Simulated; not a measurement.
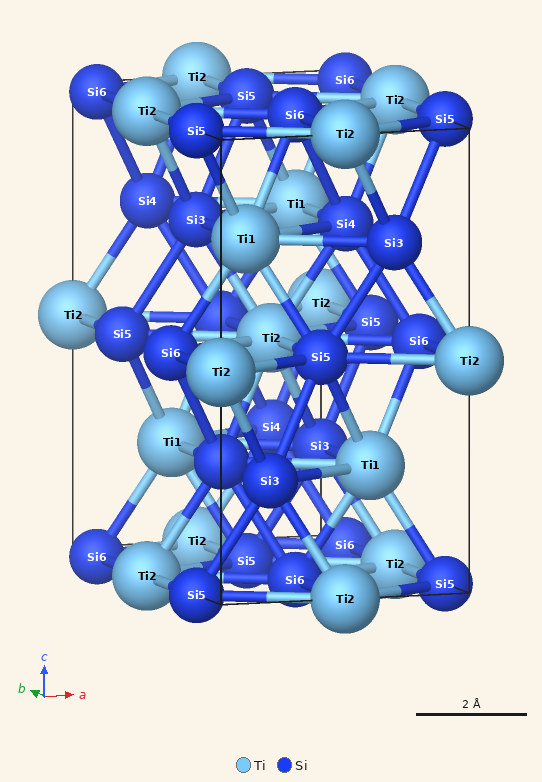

*The input geometry (ball-and-stick view of the cell 4 times as large as that of the calculation, set on its symmetry axes, seen slightly off an axis; atoms are numbered from 1 in the order of the input). An atom can appear more than once, as a periodic image.*

# Geometry relaxation of TiSi2

The run: geometry relaxation of TiSi2 (6 atoms in the cell). Method and program: DFT PBEsol, scalar-relativistic, plane waves, PAW, no spin polarisation.

The structure derives from an entry of the Crystallography Open Database. It belongs to a series of runs on one base structure; here: relaxed at -3 GPa. Figures and captions count atoms from 1; the log counts them from 0 in places.

### Input
```yaml
crystal:
  lattice:
    - [0.0, 4.1298016412, 4.2882739869]
    - [2.4034237904, 0.0, 4.2882739869]
    - [2.4034237904, 4.1298016412, 0.0]
  atoms:
    - { symbol: Ti, position: [0.75, 0.75, 0.75] }
    - { symbol: Ti, position: [0.5, 0.5, 0.5] }
    - { symbol: Si, position: [0.0861670623, 0.4138329377, 0.0861670623] }
    - { symbol: Si, position: [0.4138329377, 0.0861670623, 0.4138329377] }
    - { symbol: Si, position: [0.1638329377, 0.8361670623, 0.1638329377] }
    - { symbol: Si, position: [0.8361670623, 0.1638329377, 0.8361670623] }
basis:
  ecutwfc: 420
kpoints:
  mp_grid: { grid: [10, 10, 10] }
hamiltonian:
  xc: pbesol
scf:
  occupations: { method: gaussian, width: 0.1 }
output:
  forces: true
  stress: true
  eigenvalues: true
  write_density: true
  write_potential: true
  elf: true
  volumetric_format: npy
relax:
  adjacent_minimum: "off"
  f_tol: 0.008
  max_steps: 50
  cell: { stress_tol: 0.08, p_target: -3.0 }
```

Machine: 1 thread of Intel Xeon (Sapphire Rapids), 32 GiB of memory available, shared host.

Run as:
```bash
dft run input.yaml --threads 1 --pin off --max-ram 2560MiB --backend cpu --events-out ev --progress --plain --runs-dir out
```

### The program's output
```
Engine: dft, x86_64-unknown-linux-gnu
Pseudopotentials: kind: paw
Pseudopotential: Ti, paw, valence charge 12, recommended cutoff 420 eV (normal), Ti.paw
Pseudopotential: Si, paw, valence charge 4, recommended cutoff 420 eV (normal), Si.paw
Functional definition: PBEsol
  exchange = pbesol_x
  correlation = pbesol_c
Crystal: 6 atoms, lattice volume = 85.128 Å³
Basis set: ecut = 420 eV, 1627 PW (Γ), exchange–correlation on 80×72×64 points (8 copies of the dense FFT grid, shifted against one another)
Bands: 26, of which v1, the nominal top of the filled ones, is band 20 counted from 1 (19 counted from 0)
Symmetry: 8 space group operations
Space group: Fddd (ITA 70), of the structure as read, at distance tolerance 4.4e-5 Å
k-points: 171 of 1000
Non-local potential: Ti, projectors of the file, l = 0: 3, l = 1: 2, l = 2: 3, l = 3: 1
Non-local potential: Si, projectors of the file, l = 0: 2, l = 1: 2, l = 2: 2
PAW form: soft (Blöchl's): semilocal exchange-correlation on the pseudo side does not see the compensation charge
PAW frozen core: Ti, regenerated for the run's functional, and the local potential with it (the file was generated under x = pbe(κ = 0.804, μ = 0.2195149727645171), c = pbe(β = 0.06672455060314922))
PAW frozen core: Si, regenerated for the run's functional, and the local potential with it (the file was generated under x = pbe(κ = 0.804, μ = 0.2195149727645171), c = pbe(β = 0.06672455060314922))
PAW one-centre angular grid: Ti, 590 points (default); XC on 64 Gauss nodes
PAW one-centre angular grid: Si, 110 points (default); XC on 64 Gauss nodes
Initial density: superposition of atomic densities (neutral atoms: chi_scale 0, normalization atom), corrected by the library's trained network
Initial wavefunctions: pseudopotential atomic-orbital guess
Functional: x = pbesol(κ = 0.804, μ = 0.12345679012345678), c = pbesol(β = 0.046)
SCF iter   1: F=—  HF=-7437.769606 eV  |F-HF|=—  |Δ(HF+E_count)|=         —  Δρ=3.97e-3  dr2=1.95e-2  ethr=1.77e-3  ⟨swp⟩=6.1  Hψ=22100  notcnv=0
preconditioner: auto → Kerker (q_TF=auto, 2.406 Å⁻¹)  [metal: Δε(μ)=0.009 eV  Ē_g=6.307 eV  σ=0.100 eV  W_gap=0.05  n_scr=16 (ndim 8)  ℏωp=19.7 eV  f_vac=0.000  D(μ)=2.18/eV (n_scr^D=16)]
SCF iter   2: F=—  HF=-7437.766381 eV  |F-HF|=—  |Δ(HF+E_count)|=   3.22e-3  Δρ=2.35e-3  dr2=6.60e-3  ethr=4.87e-5  ⟨swp⟩=1.0  Hψ=5814  notcnv=0
SCF iter   3: F=—  HF=-7437.764840 eV  |F-HF|=—  |Δ(HF+E_count)|=   1.54e-3  Δρ=2.32e-4  dr2=5.85e-5  ethr=1.65e-5  ⟨swp⟩=2.0  Hψ=5977  notcnv=0
SCF iter   4: F=—  HF=-7437.764824 eV  |F-HF|=—  |Δ(HF+E_count)|=   1.56e-5  Δρ=9.12e-5  dr2=7.85e-6  ethr=1.46e-7  ⟨swp⟩=2.0  Hψ=6308  notcnv=0
SCF iter   5: F=—  HF=-7437.764823 eV  |F-HF|=—  |Δ(HF+E_count)|=   1.39e-6  Δρ=2.21e-5  dr2=2.59e-7  ethr=1.96e-8  ⟨swp⟩=2.9  Hψ=7591  notcnv=0
SCF iter   6: F=-7437.764823 eV  HF=-7437.764823 eV  |F-HF|=7.84e-9  |Δ(HF+E_count)|=   1.51e-8  Δρ=3.48e-6  dr2=1.18e-8  ethr=2.50e-10  ⟨swp⟩=11.4  Hψ=27958  notcnv=0
SCF 1 converged in 6 iterations: F = -7437.764823 eV  dr2 = 1.18e-8
  greatest PAW one-centre occupation: 0.999 electrons in one spin orbital (limit 2), on the Ti atom at site 1 (counted from 0), in its partial waves of l = 0
relax step   1: F+E_penalty+E_count = -7437.76482292 eV  Δ(F+E_penalty+E_count) = +0.000e0 eV  max|allowed force component| = 1.010e-2 eV/Å  Δτ_max = 0.0000 Å  P = -4.119 GPa  Ω = 85.128 Å³  (6 SCF iters, dr2 threshold 1.00e-7 eV, accepted)
Crystal: 6 atoms, lattice volume = 84.495 Å³
Initial density: handed on by an earlier stage of this run
Initial wavefunctions: those handed on with the density
iter 1 solved again at ethr=1.10e-6 eV; its pass at ethr=3.10e-3 eV (dr2=4.41e-4 eV) is discarded
SCF iter   1: F=—  HF=-7437.779708 eV  |F-HF|=—  |Δ(HF+E_count)|=         —  Δρ=5.74e-4  dr2=4.17e-4  ethr=1.10e-6  ⟨swp⟩=2.0  Hψ=23045  notcnv=0
preconditioner: auto → Kerker (q_TF=auto, 2.409 Å⁻¹)  [metal: Δε(μ)=0.005 eV  Ē_g=6.354 eV  σ=0.100 eV  W_gap=0.03  n_scr=16 (ndim 8)  ℏωp=19.8 eV  f_vac=0.000  D(μ)=2.17/eV (n_scr^D=16)]
SCF iter   2: F=—  HF=-7437.779626 eV  |F-HF|=—  |Δ(HF+E_count)|=   8.19e-5  Δρ=3.14e-4  dr2=1.24e-4  ethr=1.04e-6  ⟨swp⟩=1.0  Hψ=4449  notcnv=0
SCF iter   3: F=—  HF=-7437.779583 eV  |F-HF|=—  |Δ(HF+E_count)|=   4.27e-5  Δρ=6.28e-5  dr2=5.41e-6  ethr=3.09e-7  ⟨swp⟩=2.4  Hψ=6531  notcnv=0
iter 4 did not close the SCF: its close was put off for the readings that it lacked (scf_convergence_deferred on its scf_iter line)
SCF iter   4: F=-7437.779582 eV  HF=-7437.779582 eV  |F-HF|=8.06e-8  |Δ(HF+E_count)|=   1.28e-6  Δρ=1.58e-5  dr2=1.82e-7  ethr=1.35e-8  ⟨swp⟩=2.2  Hψ=6007  notcnv=0
iter 5 did not close the SCF: its close was put off for the readings that it lacked (scf_convergence_deferred on its scf_iter line)
SCF iter   5: F=-7437.779582 eV  HF=-7437.779582 eV  |F-HF|=5.82e-9  |Δ(HF+E_count)|=   1.32e-8  Δρ=3.88e-6  dr2=1.15e-8  ethr=4.55e-10  ⟨swp⟩=2.6  Hψ=6885  notcnv=0
SCF iter   6: F=-7437.779582 eV  HF=-7437.779582 eV  |F-HF|=2.96e-10  |Δ(HF+E_count)|=   2.02e-9  Δρ=6.59e-7  dr2=4.72e-10  ethr=2.88e-11  ⟨swp⟩=4.8  Hψ=22543  notcnv=0
SCF 2 converged in 6 iterations: F = -7437.779582 eV  dr2 = 4.72e-10
relax step   2: F+E_penalty+E_count = -7437.77958211 eV  Δ(F+E_penalty+E_count) = -1.476e-2 eV  max|allowed force component| = 1.599e-3 eV/Å  Δτ_max = 0.0006 Å  P = -3.003 GPa  Ω = 84.495 Å³  energy of the carried Pulay correction = +1.190e-4 eV  (6 SCF iters, dr2 threshold 6.00e-7 eV, accepted)
Initial wavefunctions: pseudopotential atomic-orbital guess (no wavefunctions were taken with the density)
iter 1 solved again at ethr=5.29e-8 eV; its pass at ethr=3.10e-3 eV (dr2=2.11e-5 eV) is discarded
SCF iter   1: F=—  HF=-7437.779476 eV  |F-HF|=—  |Δ(HF+E_count)|=         —  Δρ=5.32e-6  dr2=3.70e-9  ethr=5.29e-8  ⟨swp⟩=3.0  Hψ=32466  notcnv=0
eigensolver tolerance schedule: the retry pair's looser diagonalisation over-reported the residual by 5717.72 of it (diagonalisation noise at 0.11 of the residual, at the tolerance the schedule requests for it); recorded, not acted on — ethr = c·dr2/N_el stays at c = 1.0e-1
preconditioner: auto → Kerker (q_TF=auto, 2.409 Å⁻¹)  [metal: Δε(μ)=0.006 eV  Ē_g=6.356 eV  σ=0.100 eV  W_gap=0.03  n_scr=16 (ndim 8)  ℏωp=19.8 eV  f_vac=0.000  D(μ)=2.17/eV (n_scr^D=16)]
SCF iter   2: F=—  HF=-7437.779475 eV  |F-HF|=—  |Δ(HF+E_count)|=   1.30e-6  Δρ=2.76e-6  dr2=9.69e-10  ethr=9.24e-12  ⟨swp⟩=2.6  Hψ=8161  notcnv=0
iter 3 did not close the SCF: its close was put off for the readings that it lacked (scf_convergence_deferred on its scf_iter line)
SCF iter   3: F=-7437.779475 eV  HF=-7437.779475 eV  |F-HF|=3.64e-12  |Δ(HF+E_count)|=   1.73e-9  Δρ=1.62e-7  dr2=1.12e-11  ethr=2.42e-12  ⟨swp⟩=2.0  Hψ=6497  notcnv=0
iter 4 did not close the SCF: its close was put off for the readings that it lacked (scf_convergence_deferred on its scf_iter line)
SCF iter   4: F=-7437.779475 eV  HF=-7437.779475 eV  |F-HF|=0.00e0  |Δ(HF+E_count)|=    0.00e0  Δρ=4.64e-8  dr2=1.66e-12  ethr=1.00e-12  ⟨swp⟩=1.0  Hψ=4446  notcnv=0
iter 5 did not close the SCF: its close was put off for the readings that it lacked (scf_convergence_deferred on its scf_iter line)
SCF iter   5: F=-7437.779475 eV  HF=-7437.779475 eV  |F-HF|=3.64e-12  |Δ(HF+E_count)|=  1.82e-12  Δρ=1.38e-8  dr2=1.97e-13  ethr=1.00e-12  ⟨swp⟩=1.0  Hψ=4446  notcnv=0
iter 6 did not close the SCF: its close was put off for the readings that it lacked (scf_convergence_deferred on its scf_iter line)
SCF iter   6: F=-7437.779475 eV  HF=-7437.779475 eV  |F-HF|=1.82e-12  |Δ(HF+E_count)|=  1.82e-12  Δρ=3.06e-9  dr2=9.42e-15  ethr=1.00e-12  ⟨swp⟩=1.0  Hψ=4446  notcnv=0
SCF iter   7: F=-7437.779475 eV  HF=-7437.779475 eV  |F-HF|=9.09e-13  |Δ(HF+E_count)|=  2.73e-12  Δρ=1.04e-9  dr2=1.35e-15  ethr=1.00e-12  ⟨swp⟩=2.0  Hψ=11739  notcnv=0
SCF 3 converged in 7 iterations: F = -7437.779475 eV  dr2 = 1.35e-15
relax step   3: F+E_penalty+E_count = -7437.77947476 eV  Δ(F+E_penalty+E_count) = +1.073e-4 eV  max|allowed force component| = 1.610e-3 eV/Å  Δτ_max = 0.0000 Å  P = -3.005 GPa  Ω = 84.495 Å³  stress off target by 4.36e-2 GPa  SCF on the basis re-selected at this cell (its energy is not comparable with the rows above)  (7 SCF iters)
```

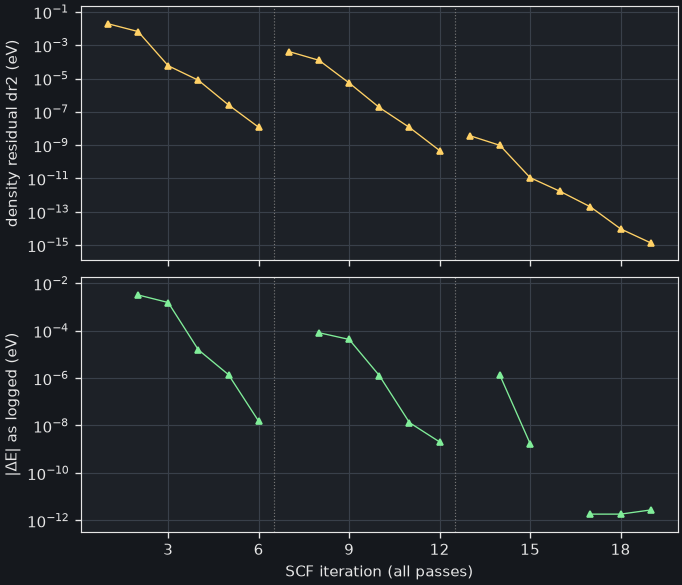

*Convergence of the self-consistent field: density residual dr2 and size of the energy change against the SCF iteration. The dotted lines part the SCF passes of the relaxation: geometry steps, rejected trials and re-solves on a re-selected basis.*

The passes take 6, 6 and 7 iterations.

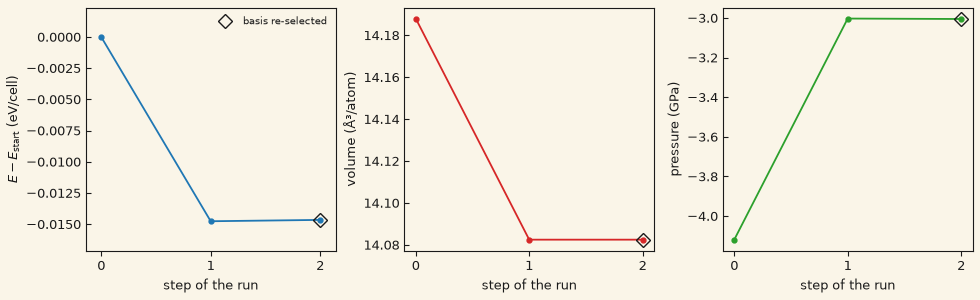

*Progress of the relaxation, step by step (the first geometry is step 0 here and step 1 in the log).*

No atom moves by more than 0.005 Å relative to the cell. After 1 geometry step the energy has fallen by 14.8 meV per cell of the calculation. Largest force component: 0.01 eV/Å at the start, 0.0016 eV/Å at the end. Pressure: −4.12 GPa at the start and −3.00 GPa at the end. A last SCF at the same geometry on a re-selected plane-wave basis shifts the energy by +0.1 meV per cell of the calculation.

```
basis re-selected at this cell: Δ(F+E_penalty+E_count) = +1.073e-4 eV, ΔP = -0.002 GPa vs the last step (what re-selecting the basis moved, of the pressure what is left beyond the Pulay correction that the steps carried, after the strain that the cell walked since its last selection, with what the two solves' SCF thresholds leave and, on support functions, any second-order correction that the steps lacked; it is no measure of the basis error at this ecutwfc). This SCF's stress stands 4.36e-2 GPa from its target on what of the cell is left free (relax.cell.stress_tol is 8.00e-2 GPa) and its largest allowed force component is 1.61e-3 eV/Å (relax.f_tol is 8.00e-3 eV/Å): within both
SCF converged after 7 iterations
Free energy (F): -7437.779475 eV
Harris-Foulkes:  -7437.779475 eV  (|F-HF|=9.09e-13)
Internal energy: -7437.768632 eV  (E = F + TS)
E sigma→0 (E₀):  -7437.774053 eV
Entropy (-TS):   -0.010843 eV (-1.807 meV/atom)
Fermi energy:    12.438168 eV
--- Per-component energies (eV) ---
  E_band       = -218.504241
  E_kinetic    = 718.373652
  E_local      = -2035.979813  (includes V_loc(G=0)·N_el)
  E_nonlocal   = 119.704641
  E_hartree    = 885.686937
  E_xc         = -420.184003
  E_vxc        = -440.963948  (∫ρ·V_xc dr)
  E_paw        = -4040.446131  (= ΣΔE_a)
  E_vpaw       = -351.012883  (= ΣTr[D̂ρ^β])
  E_aug_tail   = 0.000238  (compensation charges beyond the density's cutoff)
  E_ewald      = -2665.329163
  E_core_change = 0.405011  (= ΣΔE_core)
  E_smearing   = -0.010843  (= −TS)
  E_closure    = -0.000000  (closes the sum)
  Σ components = -7437.779475   (vs F -7437.779475, Δ=0.00e0)
--- Forces (eV/Å), atoms counted from 1 ---
  atom   1  Ti    -0.00000000     0.00000000     0.00000000
  atom   2  Ti     0.00000000     0.00000000     0.00000000
  atom   3  Si     0.00000000     0.00161027     0.00000000
  atom   4  Si     0.00000000    -0.00161027    -0.00000000
  atom   5  Si     0.00000000    -0.00161027     0.00000000
  atom   6  Si     0.00000000     0.00161027    -0.00000000
  max |Σ_I F_I| component: 1.39e-17 eV/Å
--- Stress (GPa, compression-positive) ---
       -2.956422       0.000000       0.000000
        0.000000      -3.041910       0.000000
        0.000000       0.000000      -3.016668
  P = ⅓ Tr σ = -3.0050 GPa (-30.050 kbar)
--- Band table (eV; the first three rows and the last of 171) ---
  k-point 0: bands = ["-43.5686", "-43.5401", "-20.0614", "-20.0480", "-19.9719", "-19.9568", "-19.9352", "-19.9351", "-0.0881", "5.7418", "6.7259", "7.0921", "7.4868", "8.6850", "8.6937", "9.9271", "10.1917", "10.4178", "10.6822", "11.0585", "11.5182", "14.4876", "15.5491", "15.7491", "15.8282", "15.8739"]
  k-point 1: bands = ["-43.5681", "-43.5406", "-20.0610", "-20.0476", "-19.9744", "-19.9568", "-19.9357", "-19.9343", "0.0170", "5.6031", "6.2504", "6.9844", "7.7697", "8.6629", "8.9213", "9.8793", "10.1118", "10.3773", "11.0640", "11.1012", "11.4961", "14.3856", "15.4941", "15.5542", "15.7919", "15.8699"]
  k-point 2: bands = ["-43.5665", "-43.5421", "-20.0613", "-20.0451", "-19.9817", "-19.9565", "-19.9368", "-19.9323", "0.3261", "5.2687", "5.4360", "6.8887", "7.7772", "8.5798", "9.4281", "9.5326", "10.5220", "10.6522", "11.2682", "11.3110", "11.7477", "14.0885", "15.2008", "15.2881", "15.4584", "15.5492"]
  k-point 170: bands = ["-43.5542", "-43.5542", "-20.0231", "-20.0231", "-20.0030", "-20.0030", "-19.9335", "-19.9335", "1.8364", "1.8364", "7.5103", "7.5103", "7.5463", "7.5463", "9.5043", "9.5043", "10.8788", "10.8788", "11.4598", "11.4598", "13.2082", "13.2082", "15.6558", "15.6558", "15.8729", "15.8729"]
--- Relaxed structure (2 steps of the walk, 2 accepted, 1 SCFs on fresh bases) ---
  F+E_penalty+E_count = -7437.77947476 eV   max|allowed force component| = 1.610e-3 eV/Å   (the final SCF, on the basis selected at the relaxed cell)
  cell:  # Å, volume = 84.4950 Å³
    - [0.0, 4.125558357160124, 4.270930277552862]
    - [2.397704348729141, 0.0, 4.270930277552862]
    - [2.397704348729141, 4.125558357160124, 0.0]
  atoms:
    - { symbol: Ti, position: [0.75, 0.75, 0.75] }
    - { symbol: Ti, position: [0.5, 0.5, 0.5] }
    - { symbol: Si, position: [0.08623397146714884, 0.41376602853285116, 0.08623397146714884] }
    - { symbol: Si, position: [0.4137660285328512, 0.08623397146714878, 0.41376602853285127] }
    - { symbol: Si, position: [0.16376602853285116, 0.8362339714671488, 0.16376602853285116] }
    - { symbol: Si, position: [0.8362339714671488, 0.16376602853285116, 0.836233971467149] }
```

### Trajectory as extended XYZ (Å, eV, eV/Å), 3 frames, from step=1 to step=3
```
6
Lattice="0.0000 4.1298 4.2883 2.4034 0.0000 4.2883 2.4034 4.1298 0.0000" Properties=species:S:1:pos:R:3:forces:R:3 step=1 energy=-7437.76482 pressure_GPa=-4.12
Ti    3.6051    6.1947    6.4324    0.0000   0.0000   0.0000
Ti    2.4034    4.1298    4.2883    0.0000   0.0000   0.0000
Si    1.2017    0.7117    2.1441    0.0000   0.0101   0.0000
Si    1.2017    3.4181    2.1441    0.0000  -0.0101   0.0000
Si    2.4034    1.3532    4.2883    0.0000  -0.0101   0.0000
Si    2.4034    6.9064    4.2883    0.0000   0.0101   0.0000
6
Lattice="0.0000 4.1256 4.2709 2.3977 0.0000 4.2709 2.3977 4.1256 0.0000" Properties=species:S:1:pos:R:3:forces:R:3 step=2 energy=-7437.77958 pressure_GPa=-3.00
Ti    3.5966    6.1883    6.4064    0.0000   0.0000   0.0000
Ti    2.3977    4.1256    4.2709    0.0000   0.0000   0.0000
Si    1.1989    0.7115    2.1355    0.0000   0.0016   0.0000
Si    1.1989    3.4140    2.1355    0.0000  -0.0016   0.0000
Si    2.3977    1.3513    4.2709    0.0000  -0.0016   0.0000
Si    2.3977    6.8999    4.2709    0.0000   0.0016   0.0000
6
Lattice="0.0000 4.1256 4.2709 2.3977 0.0000 4.2709 2.3977 4.1256 0.0000" Properties=species:S:1:pos:R:3:forces:R:3 step=3 energy=-7437.77948 pressure_GPa=-3.00
Ti    3.5966    6.1883    6.4064    0.0000   0.0000   0.0000
Ti    2.3977    4.1256    4.2709    0.0000   0.0000   0.0000
Si    1.1989    0.7115    2.1355    0.0000   0.0016   0.0000
Si    1.1989    3.4140    2.1355    0.0000  -0.0016   0.0000
Si    2.3977    1.3513    4.2709    0.0000  -0.0016   0.0000
Si    2.3977    6.8999    4.2709    0.0000   0.0016   0.0000
```

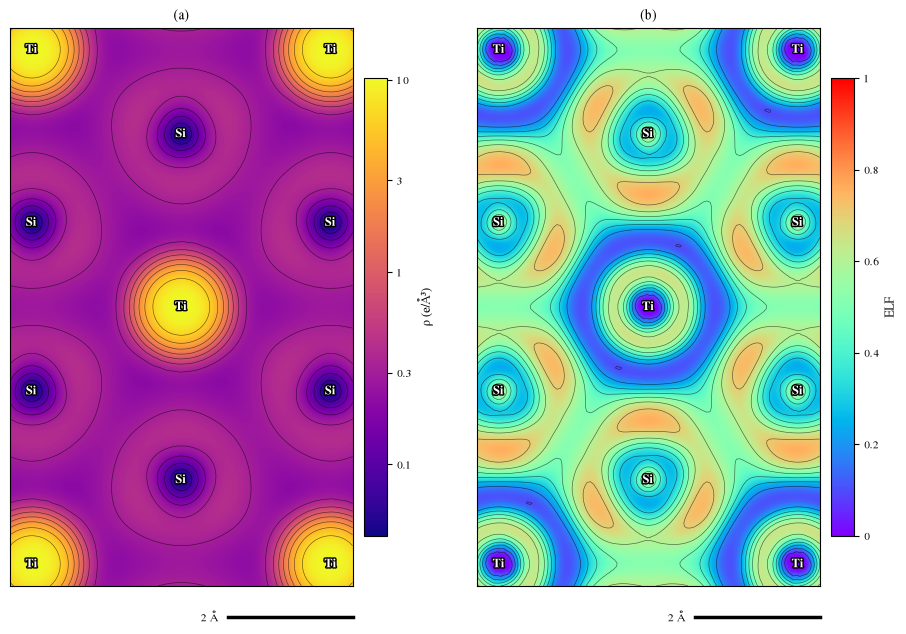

*(a) valence electron density; (b) electron localisation function on the (001) plane of the conventional cell.*

Ti–Si (2.75 Å): the density is about 0.26 e/Å³ at the midpoint; the ELF is about 0.40 at the midpoint. Away from the nuclei the density in this plane falls to 0.21 e/Å³ at its lowest. The strong features right at Ti lie inside the PAW spheres (semicore, d or f shells) and say nothing about bonding. The fields are those of the smooth PAW valence density.

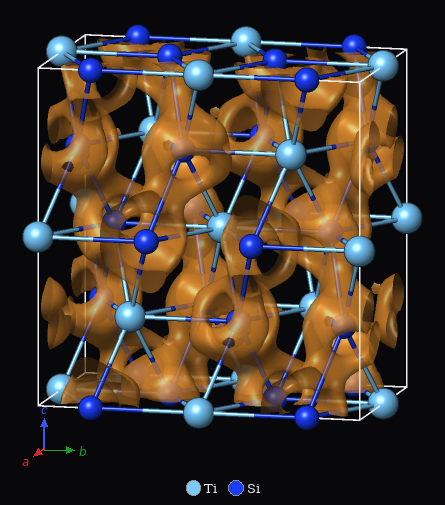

*Isosurface of the ELF at 0.65 (orange), seen slightly off an axis. Only the valence region is drawn (cores and ρ < 0.01 e/Å³ removed). Sticks mark near contacts. The outline is the cell set on symmetry axes.*

Values along some short contacts: Si–Si (2.53 Å): the ELF peaks at about 0.75 between the atoms, which marks a covalent bond. Ti–Si (2.55 Å): the ELF is about 0.40 at the midpoint.

### Results in brief

```csv
quantity,value
outcome,converged
space group (tolerance 0.01 Å),Fddd (70)
electrons treated,40
free energy,−7437.7795 eV
Fermi energy,12.438 eV
gap on the k-point mesh,none (metallic)
pressure,−3.01 GPa
final volume,84.49 Å³
largest force (length of the vector) at the end,0.002 eV/Å
final cell,"a = 5.938 Å, b = 4.898 Å, c = 4.772 Å, α = 75.76°, β = 53.08°, γ = 51.16°"
wall time,59 s
peak memory,0.66 GiB
```
